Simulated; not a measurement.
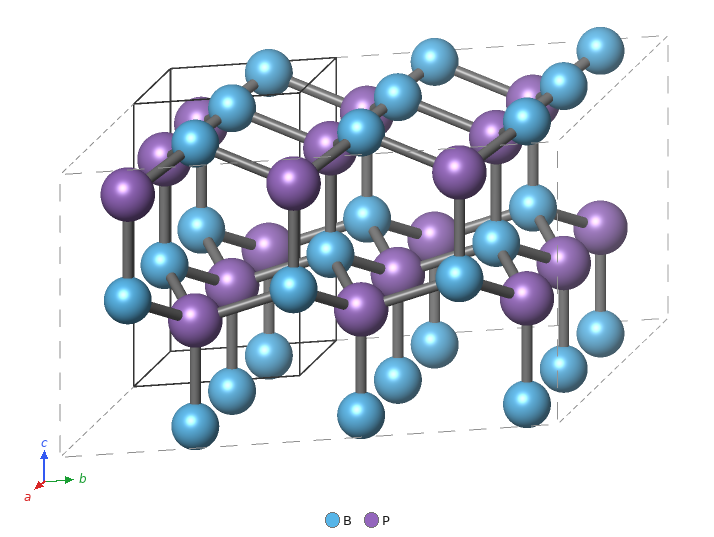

The figure gives a ball-and-stick picture of the atoms, viewed slightly off an axis. Solid lines give the simulation cell, repeated here 3×3×1 times.

The program read this input:
```yaml
crystal:
  lattice:
    - [3.1883156361, 0.0, 0.0]
    - [-1.5941578181, 2.7611623362, 0.0]
    - [0.0, 0.0, 5.29007353]
  atoms:
    - { symbol: B, position: [0.6666666667, 0.3333333333, 0.50040734] }
    - { symbol: B, position: [0.3333333333, 0.6666666667, 0.00040734] }
    - { symbol: P, position: [0.6666666667, 0.3333333333, 0.87459266] }
    - { symbol: P, position: [0.3333333333, 0.6666666667, 0.37459266] }
basis:
  ecutwfc: 420
kpoints:
  mp_grid: { grid: [12, 12, 6] }
hamiltonian:
  xc: pbe
scf:
  occupations: { method: gaussian, width: 0.05 }
output:
  forces: true
  stress: true
  eigenvalues: true
  write_density: true
  write_potential: true
  elf: true
  volumetric_format: npy
```
Run as:
```sh
dft run input.yaml --threads 2 --pin off --max-ram 5120MiB --backend cpu --events-out ev --progress --plain --runs-dir out
```

All computed values are from the program, DFT PBE, scalar-relativistic, plane waves, PAW. Settings: a cutoff energy of 420 eV, a 12×12×6 mesh of k-points, Gaussian smearing of 0.05 eV, no spin polarisation.

**Is the electronic structure metallic or gapped?**

A semiconductor at this level, with a gap of 1.03 eV on the k-mesh (the true edges may lie between mesh points, so the gap can be somewhat smaller).

**What pressure does the calculation give for this cell?**

The computed pressure is 1.7 GPa (compressed: it would expand).

Starting structure: a structure listed in the Materials Project. Earlier steps of the study may have refined or changed the cell and positions. A calculation with the program used it as input.

A run of the PBE single point behind this (4 atoms in its input) needed 3.1 s of wall time on 2 threads of Arm Neoverse V1, with a peak memory of 0.34 GiB. The host was shared, so the time is rough. The program was a development build.
